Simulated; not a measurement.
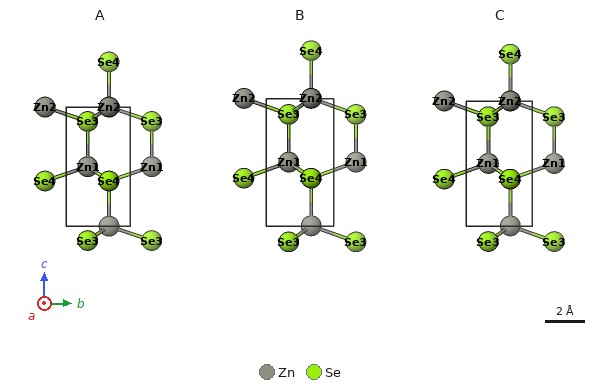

3 geometries from one relaxation of a crystal of ZnSe (a generated structure, set up in P6_3mc) (coarse preliminary run), in shuffled order. A ball-and-stick model of the cell of the calculation, seen along the a axis.

Case: O → Se on all its sites, cell and atoms relaxed.

Method: DFT r2SCAN, scalar-relativistic, plane waves, PAW. (plane-wave cutoff 500 eV; k-point mesh 6 × 6 × 4; occupations gaussian; smearing width 0.1 eV; no spin polarisation; cell and atoms relaxed; force threshold 0.05 eV/Å; at most 60 steps)

Order the frames from highest to lowest energy.

A, C, B. They are steps 0, 1, 4, at +147 meV per atom, +17.7 meV per atom relative to the last. The largest moves relative to the cell, 0.018 Å, are those of Zn1, Zn2, Se3 and Se4. Zn2 goes along +c. Largest moves by element: Zn 0.018 Å, Se 0.018 Å. Cell: a = b 3.810 → 4.000 Å (+5.0 %), c 6.139 → 6.570 Å (+7.0 %). Volume +18.0 %. Near-neighbour distances that change, for instance: Zn1–Se4 2.321 → 2.453 Å, Zn1–Se3 2.329 → 2.457 Å. The space group stays P6_3mc (No. 186). The energy falls by 147 meV per atom in 3 accepted moves (4 points after the start). The largest force component goes from 0.087 to 0.00062 eV/Å. The pressure goes from 15.55 to −0.01 GPa. The SCF was repeated once at an unchanged geometry on a basis and grid sized afresh for the cell, which shifted the energy by 1.0 meV per atom at most. Cost: 2.1 min on 1 thread of Intel(R) Xeon(R) Processor @ 2.50GHz (Skylake/Cascade Lake), on a shared host, peak memory 0.56 GiB.
